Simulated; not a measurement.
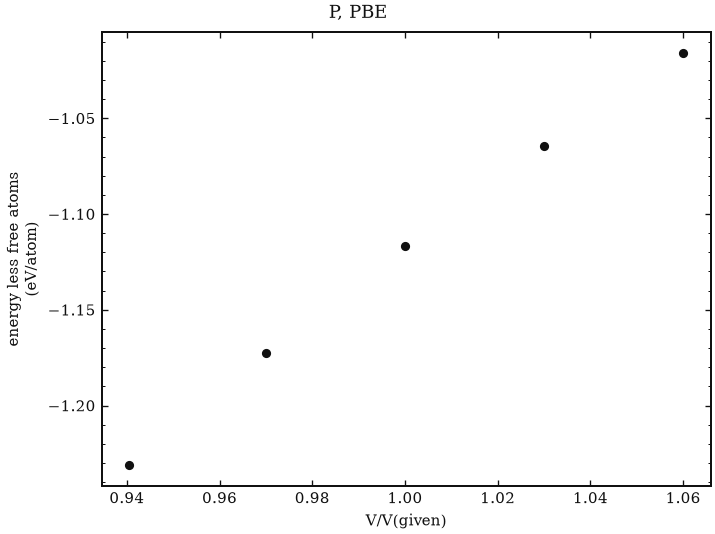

The figure shows the energy less free atoms against V/V(given) for P, space group P4/mmm (No. 123).

Structure:
```xyz
1
Lattice="4.2729 0.0000 0.0000 0.0000 4.2729 0.0000 0.0000 0.0000 4.3780" Properties=species:S:1:pos:R:3 pbc="T T T"
P     0.0000    0.0000    0.0000
```

Method: periodic Kohn-Sham DFT of a crystal at fixed atoms, scaled to the stated factor times the given cell; pressure positive in compression, energy less spherical unpolarised free atoms. Level: PBE.

method all-electron LAPW; relativity scalar; k mesh 8×8×8; occupations Fermi–Dirac; smearing width 0.03 eV; basis error target 0.25 (meV/atom); nucleus Gaussian.

V(given) is 79.93 Å³/atom.

From this curve and the settings, what does the calculation give for the pressure at the same points?

The pressure rises from −4.108 GPa at V/V(given) 0.941 to −3.168 GPa at 1.060.

```csv
V/V(given),pressure (GPa)
0.941,-4.108
0.970,-3.847
1.000,-3.602
1.030,-3.377
1.060,-3.168
```

Note: the volumes run don't bracket the minimum of the energy, so any equilibrium value is extrapolated; the atomic fractions, and in a volume scan the shape, are frozen while scaling, which makes layered, chain and framework solids too stiff.

Run times: 5 timed runs behind this took 3.2 to 4.6 s of wall time each (median 3.3 s), on one thread (processor not recorded). The program was a development build.
